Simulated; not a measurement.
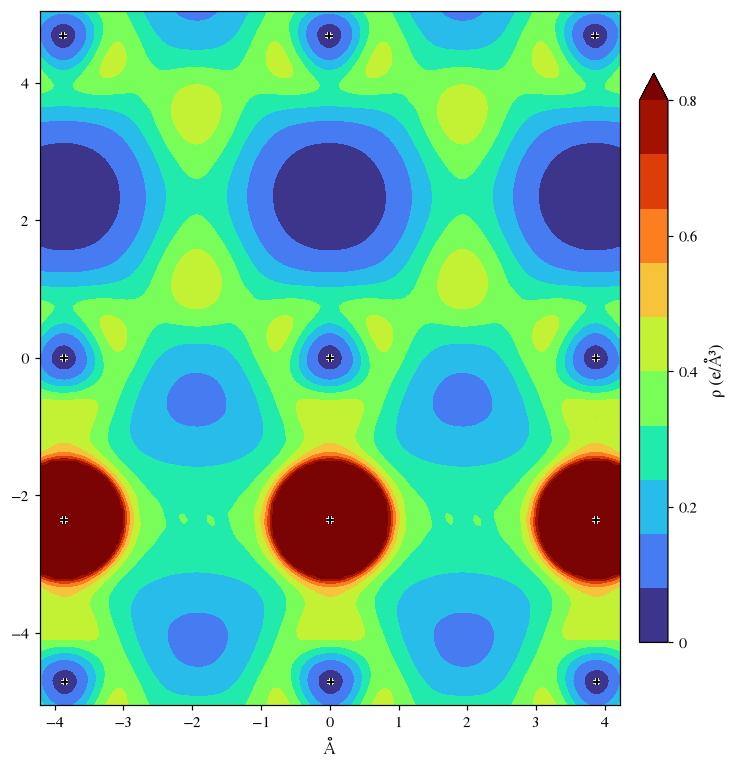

The valence electron density on a plane through atoms (crosses mark nuclei in the plane).

Level of theory: DFT PBE, scalar-relativistic, plane waves, PAW.

Candidates:
A. ZnSe, a = 5.73 Å, b = 5.73 Å, c = 5.73 Å, α = 90.00°, β = 90.00°, γ = 90.00°. Space group F-43m; a cell that goes back to a database of computed crystals (as listed there, or changed since), not necessarily the ambient phase.
B. MnPt, a = 2.83 Å, b = 2.83 Å, c = 3.66 Å, α = 90.00°, β = 90.00°, γ = 90.00°. Space group P4/mmm; computed pressure about 5 GPa in this cell; spin-polarised.
C. Si$_{2}$Ni, a = 3.87 Å, b = 3.87 Å, c = 9.40 Å, α = 89.87°, β = 90.13°, γ = 120.00°. Space group R-3m; a cell that goes back to a database of computed crystals (as listed there, or changed since), not necessarily the ambient phase; computed without spin polarisation.

> Which candidate gave the map?

Candidate C: Si$_{2}$Ni on the (010) plane of the conventional cell, which holds Si and Ni. Si–Ni (2.36 Å): ρ at the midpoint is about 0.46 e/Å³.

Wall times: PBE cell relaxation (2 runs, 2 to 3 atoms), 1.8 to 12 s each on 4 to 8 threads; PBE single point (2 atoms), 30 s on one thread. They ran on Arm Neoverse V1 or Arm Neoverse V2. This isn't a like-for-like benchmark. The hosts were shared with other jobs. The program was a development build.
